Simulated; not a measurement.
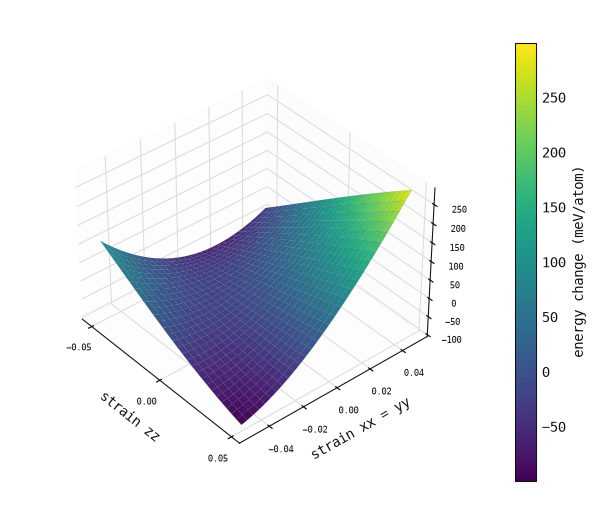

The plot gives the computed map of the energy change over strain zz and strain xx = yy.

Computed with an electronic-structure code: biaxial strain in the xy plane and strain along z of a crystal, fractional coordinates fixed, by plane-wave density functional theory with PAW datasets, free energies less that of the undisturbed cell, pressure positive in compression. Level: PBEsol, no spin polarisation.

**For which of these solids was it computed?**
A. Nb, Fm-3m (No. 225), 18.9 Å³/atom
B. Cs, Im-3m (No. 229), 110.4 Å³/atom
C. Be, P6_3/mmc (No. 194), 8.2 Å³/atom

A, Nb: energy change from −99 meV/atom to 300 meV/atom. The others give: Be, energy change from −5 meV/atom to 100 meV/atom; Cs, energy change from −0.11 meV/atom to 17.06 meV/atom.

For Be, limits of the calculation: reference crystal is not relaxed.

For Cs, limits of the calculation: reference crystal is not relaxed.

For Nb, limits of the calculation: reference crystal is not relaxed.

Cost: 75 of the runs behind this (PBEsol single point) needed 1.8 to 8 s of wall time each (median 4.8 s), on one thread of Arm Neoverse V1 or Arm Neoverse V2. The hosts were shared, so the times are rough. The program was a development build.
